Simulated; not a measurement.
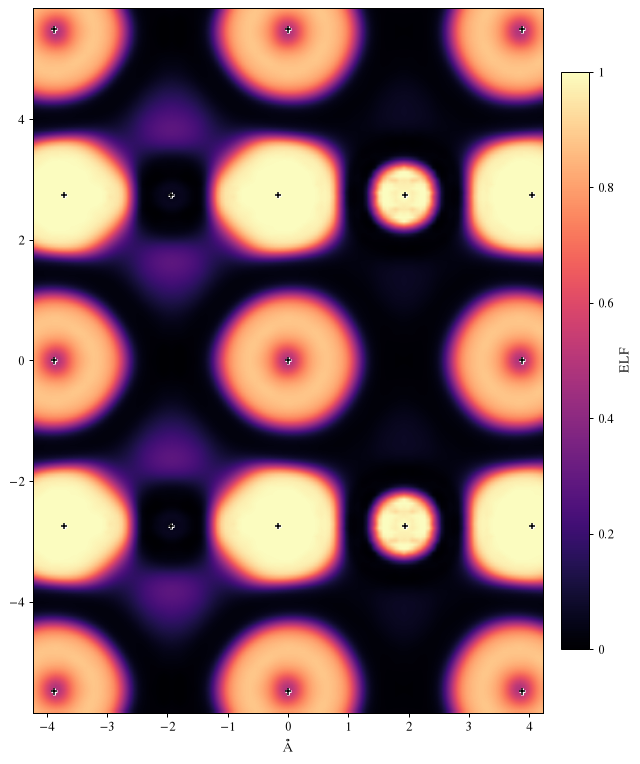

The ELF on a plane through atoms (crosses mark nuclei in the plane).

Method: DFT r2SCAN, scalar-relativistic, plane waves, PAW.

Candidates:
A. K2LiAlH6, a = 7.76 Å, b = 7.76 Å, c = 7.76 Å, α = 90.00°, β = 90.00°, γ = 90.00°. Space group Fm-3m; a structure from a database of computed crystals, not necessarily the ambient phase.
B. Al3GaN4, a = 4.40 Å, b = 4.40 Å, c = 4.40 Å, α = 90.00°, β = 90.00°, γ = 90.00°. Space group P-43m; a structure from a database of computed crystals, not necessarily the ambient phase.
C. Ta, a = 3.30 Å, b = 3.30 Å, c = 3.30 Å, α = 90.00°, β = 90.00°, γ = 90.00°. Space group Im-3m; a structure from a database of computed crystals, not necessarily the ambient phase; computed without spin polarisation.

Which candidate gave the map?

Candidate A: K2LiAlH6 on the (011) plane of the conventional cell, which holds K, Li, Al and H. Al–H (1.77 Å): the ELF climbs to about 1 towards the hydrogen. Li–H (2.11 Å): the ELF climbs to about 1 towards the hydrogen; an ionic contact to a hydride ion.

Wall-clock times: r2SCAN relaxation (10 atoms), 20 s on 2 threads; r2SCAN cell relaxation (2 runs), 24 to 42 s each on 1 to 2 threads. They ran on Arm Neoverse V1 or Intel Xeon Platinum 8259CL (Skylake/Cascade Lake). The times give a sense of scale, and aren't a controlled comparison. The hosts were shared with other jobs. The program was a development build.
